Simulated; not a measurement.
## Band-structure calculation of ZrS3

System: ZrS3 (P2₁/m, 8 atoms in the cell).
Method: DFT PBE, scalar-relativistic, plane waves, PAW, no spin polarisation.

The structure comes from a database or a generator, so it may or may not be a known phase. Figures and captions count atoms from 1; the log counts them from 0 in places.

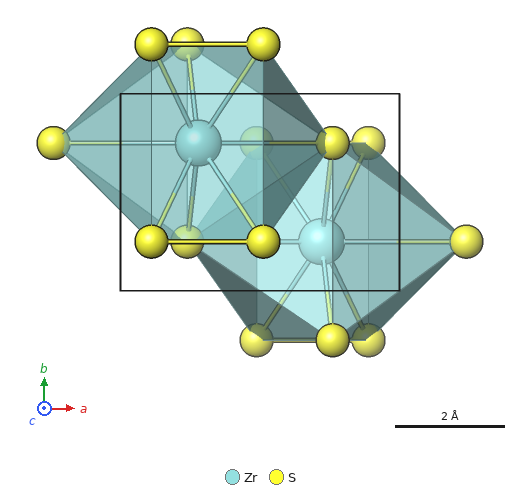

**Figure 1.** The structure as given in the input (polyhedral view of the cell of the calculation, along the c axis; polyhedra are completed across the faces of the cell). An atom can appear more than once, as a periodic image.

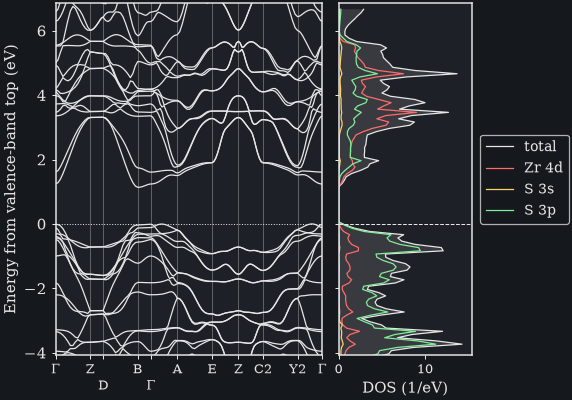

**Figure 2.** Band structure along Γ–Z–D–B–Γ–A–E–Z–C2–Y2–Γ and density of states (projected on Löwdin-orthogonalised atomic shells), with energies from the valence-band top. There is a gap of 1.14 eV on this path.

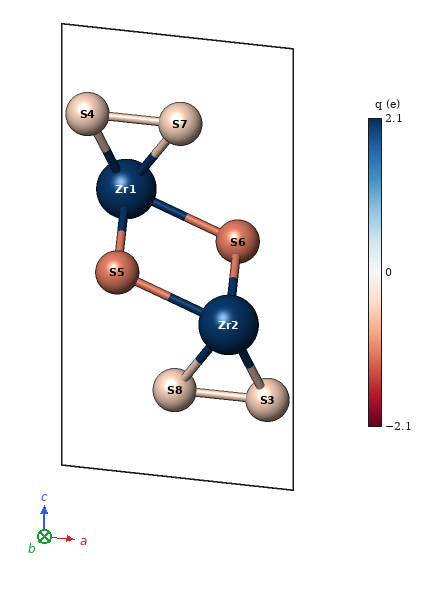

**Figure 3.** Bader charges, as the colour of each atom (ball-and-stick view of the cell of the calculation, along the b axis; atoms are numbered from 1 in the order of the input). By element: Zr +2.02 and S −1.08 to −0.47 e.

These pictures come from the run below.

Input file
```yaml
crystal:
  lattice:
    - [5.1938574792, 0.0, 0.0346253247]
    - [0.0, 3.6497056315, 0.0]
    - [-1.1307597659, 0.0, 9.7843653711]
  atoms:
    - { symbol: Zr, position: [0.2791058128, 0.75, 0.641373995] }
    - { symbol: Zr, position: [0.7208941872, 0.25, 0.358626005] }
    - { symbol: S, position: [0.8889603059, 0.75, 0.1983798703] }
    - { symbol: S, position: [0.1110396941, 0.25, 0.8016201297] }
    - { symbol: S, position: [0.2396615386, 0.25, 0.4501796978] }
    - { symbol: S, position: [0.7603384614, 0.75, 0.5498203022] }
    - { symbol: S, position: [0.5121734278, 0.25, 0.8022391185] }
    - { symbol: S, position: [0.4878265722, 0.75, 0.1977608815] }
basis:
  ecutwfc: 420
kpoints:
  mp_grid: { grid: [6, 8, 4] }
  band_path:
    path:
      - [0.0, 0.0, 0.0]
      - [0.0, 0.5, 0.0]
      - [0.0, 0.5, 0.5]
      - [0.0, 0.0, 0.5]
      - [0.0, 0.0, 0.0]
      - [-0.5, 0.0, 0.5]
      - [-0.5, 0.5, 0.5]
      - [0.0, 0.5, 0.0]
      - [-0.5, 0.5, 0.0]
      - [-0.5, 0.0, 0.0]
      - [0.0, 0.0, 0.0]
    npoints: 14
hamiltonian:
  xc: pbe
scf:
  occupations: { method: gaussian, width: 0.02 }
  n_extra_bands: 20
output:
  forces: true
  stress: true
  eigenvalues: true
  populations: true
  dos: { projected: true, de: 0.02, nscf_kmesh: { grid: [9, 12, 6] } }
  bader: true
```

Launch command:
```bash
dft run input.yaml --threads 1 --pin off --max-ram 2560MiB --backend cpu --events-out ev --progress --plain --runs-dir out
```

Output
```
scf.n_extra_bands = 20 over 30 filled bands (N_el = 60.0): the run solves 50 bands
Engine: dft, x86_64-unknown-linux-gnu
Pseudopotentials: kind: paw
Pseudopotential: Zr, paw, valence charge 12, recommended cutoff 420 eV (normal), Zr.paw
Pseudopotential: S, paw, valence charge 6, recommended cutoff 420 eV (normal), S.paw
Functional definition: PBE
  parameter kappa = 0.804
  parameter beta = 0.06672455060314922
  exchange = pbe_x(kappa = kappa, mu = beta*pi^2/3)
  correlation = pbe_c(beta = beta)
Crystal: 8 atoms, lattice volume = 185.616 Å³
Basis set: ecut = 420 eV, 3631 PW (Γ), exchange–correlation on 72×50×144 points (8 copies of the dense FFT grid, shifted against one another)
Bands: 50, of which v1, the nominal top of the filled ones, is band 30 counted from 1 (29 counted from 0)
Symmetry: 4 space group operations
Space group: P21/m (ITA 11), of the structure as read, at distance tolerance 5.7e-5 Å
k-points: 70 of 192
Non-local potential: Zr, projectors of the file, l = 0: 3, l = 1: 2, l = 2: 2, l = 3: 2
Non-local potential: S, projectors of the file, l = 0: 2, l = 1: 2, l = 2: 2
PAW form: soft (Blöchl's): semilocal exchange-correlation on the pseudo side does not see the compensation charge
PAW one-centre angular grid: Zr, 590 points (default); XC on 64 Gauss nodes
PAW one-centre angular grid: S, 110 points (default); XC on 64 Gauss nodes
Initial density: superposition of atomic densities (neutral atoms: chi_scale 0, normalization atom), corrected by the library's trained network
Initial wavefunctions: pseudopotential atomic-orbital guess
Functional: x = pbe(κ = 0.804, μ = 0.2195149727645171), c = pbe(β = 0.06672455060314922)
SCF iter   1: F=—  HF=-13789.914679 eV  |F-HF|=—  |Δ(HF+E_count)|=         —  Δρ=4.25e-3  dr2=6.87e-2  ethr=1.77e-3  ⟨swp⟩=6.0  Hψ=15816  notcnv=0  defer=311
preconditioner: auto → Resta (q_TF=auto, 2.260 Å⁻¹)  ε∞=3.9  [insulator: Δε(μ)=1.147 eV  Ē_g=10.656 eV  σ=0.020 eV  W_gap=1.00  n_scr=40 (ndim 8)  ℏωp=18.1 eV  f_vac=0.103  D(μ)=0.00/eV (n_scr^D=0)  ε∞_Penn≈3.9]
SCF iter   2: F=—  HF=-13789.908652 eV  |F-HF|=—  |Δ(HF+E_count)|=   6.03e-3  Δρ=2.15e-3  dr2=6.13e-3  ethr=1.14e-4  ⟨swp⟩=2.1  Hψ=4530  notcnv=0  defer=929
SCF iter   3: F=—  HF=-13789.910639 eV  |F-HF|=—  |Δ(HF+E_count)|=   1.99e-3  Δρ=1.06e-3  dr2=1.74e-3  ethr=1.02e-5  ⟨swp⟩=2.1  Hψ=4122  notcnv=0  defer=929
SCF iter   4: F=—  HF=-13789.911594 eV  |F-HF|=—  |Δ(HF+E_count)|=   9.55e-4  Δρ=2.06e-4  dr2=1.25e-4  ethr=2.89e-6  ⟨swp⟩=2.0  Hψ=3862  notcnv=0  defer=929
SCF iter   5: F=—  HF=-13789.911628 eV  |F-HF|=—  |Δ(HF+E_count)|=   3.36e-5  Δρ=7.24e-5  dr2=1.28e-5  ethr=2.09e-7  ⟨swp⟩=2.0  Hψ=3727  notcnv=0  defer=929
SCF iter   6: F=—  HF=-13789.911532 eV  |F-HF|=—  |Δ(HF+E_count)|=   9.53e-5  Δρ=2.15e-5  dr2=1.31e-6  ethr=2.13e-8  ⟨swp⟩=2.0  Hψ=3805  notcnv=0  defer=929
SCF iter   7: F=-13789.911534 eV  HF=-13789.911534 eV  |F-HF|=1.10e-7  |Δ(HF+E_count)|=   1.74e-6  Δρ=5.32e-6  dr2=7.75e-8  ethr=1.67e-10  ⟨swp⟩=13.2  Hψ=21242  notcnv=0
SCF 1 converged in 7 iterations: F = -13789.911534 eV  dr2 = 7.75e-8
  greatest PAW one-centre occupation: 0.995 electrons in one spin orbital (limit 2), on the Zr atom at site 1 (counted from 0), in its partial waves of l = 0
NSCF: frozen V_eff on 141 k-points
NSCF: frozen V_eff on 196 k-points
SCF converged after 7 iterations
Free energy (F): -13789.911534 eV
Harris-Foulkes:  -13789.911534 eV  (|F-HF|=1.10e-7)
Internal energy: -13789.911534 eV  (E = F + TS)
E sigma→0 (E₀):  -13789.911534 eV
Fermi energy:    6.603898 eV
--- Per-component energies (eV) ---
  E_band       = -378.457897
  E_kinetic    = 1306.643746
  E_local      = -3907.548290  (includes V_loc(G=0)·N_el)
  E_nonlocal   = 327.701551
  E_hartree    = 1495.948063
  E_xc         = -907.706052
  E_vxc        = -908.604822  (∫ρ·V_xc dr)
  E_paw        = -9508.352392  (= ΣΔE_a)
  E_vpaw       = -188.543714  (= ΣTr[D̂ρ^β])
  E_aug_tail   = 0.000058  (compensation charges beyond the density's cutoff)
  E_ewald      = -2596.598218
  E_smearing   = -0.000000  (= −TS)
  E_closure    = 0.000000  (closes the sum)
  Σ components = -13789.911534   (vs F -13789.911534, Δ=0.00e0)
--- Forces (eV/Å), atoms counted from 1 ---
  atom   1  Zr    -0.00110602    -0.00000000    -0.00405687
  atom   2  Zr     0.00110602     0.00000000     0.00405687
  atom   3  S      0.00362433     0.00000000     0.00003207
  atom   4  S     -0.00362433    -0.00000000    -0.00003207
  atom   5  S      0.00719293    -0.00000000    -0.00216768
  atom   6  S     -0.00719293     0.00000000     0.00216768
  atom   7  S      0.00385768     0.00000000     0.00046912
  atom   8  S     -0.00385768    -0.00000000    -0.00046912
  max |Σ_I F_I| component: 8.67e-19 eV/Å
--- Stress (GPa, compression-positive) ---
        0.015448       0.000000       0.001647
        0.000000       0.025940      -0.000000
        0.001647      -0.000000       0.020385
  P = ⅓ Tr σ = 0.0206 GPa (0.206 kbar)
--- Band table (eV; the first three rows and the last of 70) ---
  k-point 0: bands = ["-42.5878", "-42.5849", "-20.7439", "-20.7042", "-20.5945", "-20.5844", "-20.5283", "-20.5012", "-8.7028", "-8.5791", "-6.2128", "-5.1508", "-3.9356", "-3.9242", "0.5861", "0.8210", "1.4432", "1.9055", "2.0852", "2.6943", "2.7526", "3.8380", "4.2116", "5.0425", "5.5544", "5.6070", "5.6578", "5.7262", "5.9270", "6.0298", "7.2790", "7.6475", "9.3956", "9.5042", "9.7640", "10.0175", "10.1623", "10.2142", "10.2299", "10.9796", "11.0322", "11.5638", "11.5898", "12.3248", "12.6168", "13.1859", "13.8799", "14.1948", "14.9099", "15.2929"]
  k-point 1: bands = ["-42.5878", "-42.5849", "-20.7439", "-20.7042", "-20.5945", "-20.5844", "-20.5283", "-20.5012", "-8.6885", "-8.5948", "-6.2103", "-5.1508", "-3.9373", "-3.9224", "0.6096", "0.8263", "1.2865", "1.9058", "2.2527", "2.7020", "2.7433", "3.8743", "4.2171", "4.9387", "5.5023", "5.6097", "5.7217", "5.7232", "5.9201", "6.0187", "7.2182", "7.7215", "9.3890", "9.5094", "9.7343", "10.0167", "10.1564", "10.2054", "10.2288", "11.0334", "11.1903", "11.5507", "11.5988", "12.1795", "12.5285", "13.3182", "13.8737", "14.5479", "14.7520", "15.2790"]
  k-point 2: bands = ["-42.5878", "-42.5849", "-20.7439", "-20.7042", "-20.5945", "-20.5844", "-20.5283", "-20.5012", "-8.6663", "-8.6185", "-6.2078", "-5.1508", "-3.9387", "-3.9210", "0.6404", "0.8307", "1.1606", "1.9059", "2.3834", "2.7190", "2.7248", "3.9251", "4.2226", "4.8185", "5.4757", "5.6125", "5.7200", "5.7622", "5.9132", "6.0068", "7.1752", "7.7778", "9.3821", "9.5147", "9.7114", "10.0129", "10.1504", "10.1836", "10.2435", "11.0853", "11.4254", "11.5415", "11.6046", "11.8823", "12.5979", "13.3013", "14.2956", "14.3356", "14.8445", "15.1290"]
  k-point 69: bands = ["-42.5755", "-42.5755", "-20.8045", "-20.8045", "-20.6755", "-20.6755", "-20.4989", "-20.4989", "-8.1986", "-8.1986", "-5.3305", "-5.3305", "-4.4535", "-4.4535", "1.2280", "1.2280", "2.4463", "2.4463", "2.8954", "2.8954", "2.9899", "2.9899", "3.2445", "3.2445", "4.2538", "4.2538", "4.6061", "4.6061", "5.1148", "5.1148", "7.9393", "7.9393", "9.3150", "9.3150", "9.5432", "9.5432", "10.1724", "10.1724", "10.8563", "10.8563", "11.5081", "11.5081", "13.0474", "13.0474", "13.6440", "13.6440", "14.9946", "14.9946", "15.7340", "15.7340"]
--- Löwdin populations: 8 sites ---
  site symbol       q [e]
     0     Zr     11.2773
     1     Zr     11.2773
     2      S      6.0700
     3      S      6.0700
     4      S      6.3659
     5      S      6.3659
     6      S      6.0744
     7      S      6.0744
  spilling = 0.007081 (of n_electrons = 60.000000)
--- Bader charges: 8 sites ---
  site symbol  charge [e]  shift [e]
     0     Zr      2.0187     0.0012
     1     Zr      2.0187     0.0012
     2      S     -0.4709     0.0004
     3      S     -0.4709     0.0004
     4      S     -1.0757     0.0005
     5      S     -1.0757     0.0005
     6      S     -0.4721     0.0004
     7      S     -0.4721     0.0004
  estimated error of the sums over rays = 6.8e-4 e
```

File bader_charges.tsv
```
# site	symbol	x_ang	y_ang	z_ang	partial_charge_e	electrons	volume_ang3	relative_density_drop	shared_charge_e	partial_wave_shift_e
# quadrature_error_electrons = 6.8e-4
0	Zr	0.7244	2.7373	6.2851	2.01869	37.98131	12.56	-	2.01869	0.00119
1	Zr	3.3387	0.9124	3.5339	2.01871	37.98129	12.56	-	2.01871	0.00119
2	S	4.3928	2.7373	1.9718	-0.47086	16.47086	28.17	-	-0.47086	0.00035
3	S	-0.3297	0.9124	7.8472	-0.47086	16.47086	28.17	-	-0.47086	0.00035
4	S	0.7357	0.9124	4.4130	-1.07575	17.07575	23.11	-	-1.07575	0.00048
5	S	3.3274	2.7373	5.4060	-1.07574	17.07574	23.11	-	-1.07574	0.00048
6	S	1.7530	0.9124	7.8671	-0.47210	16.47210	27.93	-	-0.47210	0.00035
7	S	2.3101	2.7373	1.9519	-0.47210	16.47210	27.93	-	-0.47210	0.00035
```

File populations.tsv
```
# site	symbol	l	j	q
# orbitals = lowdin
# n_electrons = 60.000000
# spilling = 0.007081
0	Zr	0_4S	-	1.973288
0	Zr	0_5S	-	0.512566
0	Zr	1_4P	-	5.994663
0	Zr	2_4D	-	2.796778
1	Zr	0_4S	-	1.973288
1	Zr	0_5S	-	0.512566
1	Zr	1_4P	-	5.994663
1	Zr	2_4D	-	2.796778
2	S	0_3S	-	1.795163
2	S	1_3P	-	4.274828
3	S	0_3S	-	1.795163
3	S	1_3P	-	4.274828
4	S	0_3S	-	1.713076
4	S	1_3P	-	4.652803
5	S	0_3S	-	1.713076
5	S	1_3P	-	4.652803
6	S	0_3S	-	1.795476
6	S	1_3P	-	4.278931
7	S	0_3S	-	1.795476
7	S	1_3P	-	4.278931
```

Key numbers

```json
{"quantity": "outcome", "value": "converged"}
{"quantity": "space group (tolerance 0.01 Å)", "value": "P2₁/m (11)"}
{"quantity": "electrons treated", "value": "60"}
{"quantity": "free energy", "value": "−13789.9115 eV"}
{"quantity": "Fermi energy", "value": "6.604 eV"}
{"quantity": "gap on the k-point mesh", "value": "1.14 eV"}
{"quantity": "gap on the band path", "value": "1.14 eV"}
{"quantity": "pressure", "value": "0.02 GPa"}
{"quantity": "largest force (length of the vector)", "value": "0.008 eV/Å"}
{"quantity": "hardware", "value": "1 thread of Intel Xeon @ 2.50GHz (Skylake/Cascade Lake), 189 GiB of memory available, shared host"}
{"quantity": "wall time", "value": "7 min"}
{"quantity": "peak memory", "value": "1.2 GiB"}
```
